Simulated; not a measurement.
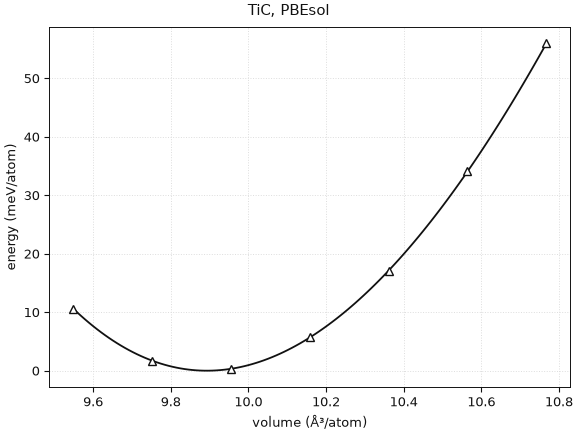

The figure shows the energy against volume for TiC, space group Fm-3m (No. 225).

Cell as given: a = 3.063 Å, b = 3.063 Å, c = 3.063 Å, α = 60.00°, β = 60.00°, γ = 60.00°; 2 atoms.

Computed with an electronic-structure code: plane-wave DFT, no spin polarisation; energies at scaled volumes of the given cell, shape and fractions fixed, counted from the fit's minimum, third-order Birch-Murnaghan fit. Level: PBEsol.

k mesh 11×11×11; occupations Fermi–Dirac; smearing width 0.05 eV; potentials built-in PAW; wave cutoff 420 eV; density cutoff 1680 eV.

This calculation gives: equilibrium volume 9.89 Å³/atom and bulk modulus 268 GPa.

Now the level changes from PBEsol to r2SCAN. The second calculation uses wave cutoff 500.0 eV. How do these quantities change?

The equilibrium volume rises from 9.89 to 10.13 Å³/atom (+2.4 %) and the bulk modulus falls from 268 to 262 GPa (−2.2 %).

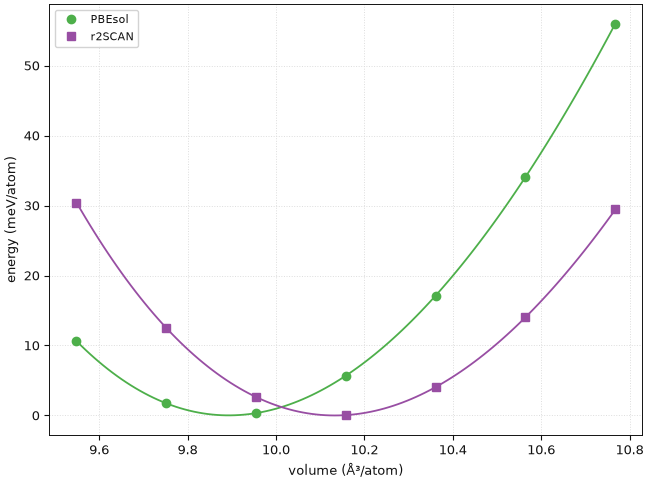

The two results together.

V0 and the bulk modulus come from third-order Birch–Murnaghan fits.

Cost: 16 timed runs behind this (inputs of 2 atoms) needed 1.5 to 21 s of wall time each (median 2.2 s), on 1 to 2 threads of AMD EPYC 7R43 (Zen 3) or Intel Xeon at 2.3 GHz. The hosts were shared, and the program was a development build.
